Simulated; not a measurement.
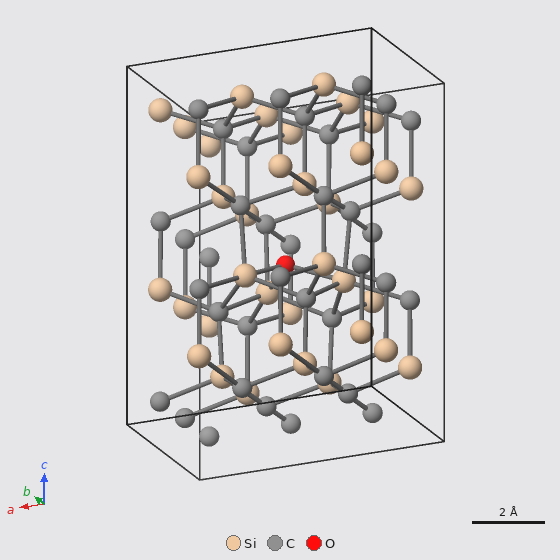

Crystal structure, ball-and-stick style, seen from a general direction. Thin lines show the supercell, with boundary atoms drawn in all their periodic places. The host is SiC, in a cell of 72 sites, and the cell carries a charge of -2.

**Name the defect and give its surroundings.**

An interstitial oxygen atom. It is bonded to three Si in a trigonal pyramidal arrangement at about 1.7 Å.

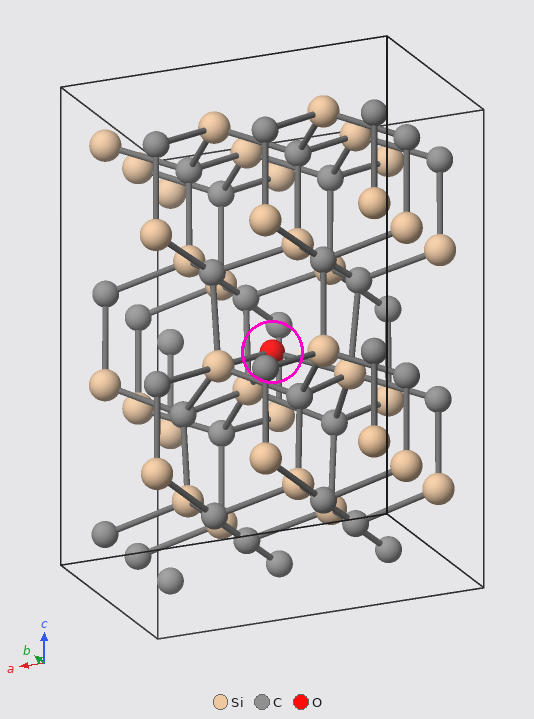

The same cell with a ring at the defect's site.

The atoms were relaxed in the host's cell with the program, DFT PBE, scalar-relativistic, plane waves, PAW.

The PBE relaxation behind this (73 atoms in its input) took 16 s on 4 threads of Intel Xeon Platinum 8488C (Sapphire Rapids), with a peak memory of 0.93 GiB. The machine was shared, so the time is rough. The program was a development build.
